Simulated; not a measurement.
System: ZnS, space group P6_3mc (No. 186).

Input file:
```
crystal:
  lattice:
    - [3.7929593505, 0.0, 0.0]
    - [-1.8964796753, 3.2847991531, 0.0]
    - [0.0, 0.0, 6.2276474148]
  atoms:
    - { symbol: Zn, position: [0.3333333333, 0.6666666667, 0.005471295] }
    - { symbol: Zn, position: [0.6666666667, 0.3333333333, 0.505471295] }
    - { symbol: S, position: [0.3333333333, 0.6666666667, 0.379528705] }
    - { symbol: S, position: [0.6666666667, 0.3333333333, 0.879528705] }
basis:
  ecutwfc: 420
kpoints:
  mp_grid: { grid: [12, 12, 6] }
hamiltonian:
  xc: pbe
scf:
  occupations: { method: fixed }
output:
  eigenvalues: true
phonons:
  method: dfpt
  dielectric: true
  rigid_motions: translations
  eigenvectors: true
```

Command:
```bash
dft run input.yaml --threads 1 --pin off --max-ram 3072MiB --backend cpu --events-out ev --progress --plain --runs-dir out
```

Computed with an electronic-structure code: harmonic phonon frequencies at the zone centre with atoms at rest in the given cell, without the long-range term of polar modes, the three translations left out, imaginary frequencies are negative; plane waves with PAW datasets, Γ-centred k mesh. Level: PBE, no spin polarisation.

- wave cutoff: 420 eV
- k mesh: 12×12×6
- occupations: fixed
- pressure: 3 GPa
- phonon method: linear response

Predict the zone-centre optical phonon frequencies (the three acoustic modes are left out).

No frequency is imaginary, so the structure is stable to these displacements (zone-boundary modes weren't tested here). The highest mode lies at 339.7 cm⁻¹ (without the field of polar modes). The optical modes lie at 66.9 (×2), 194.9, 277.0, 281.3 (×2), 288.0 (×2), 339.7 cm⁻¹.

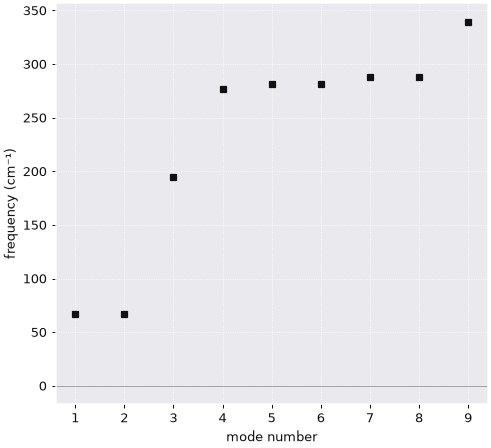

Note: response not fully shown to be converged on the k mesh.

Run time: the PBE phonon run behind this needed 4.9 min of wall time on one thread of Intel Xeon Platinum 8488C (Sapphire Rapids), with a peak memory of 2 GiB. The host was shared with other jobs. The program was a development build.
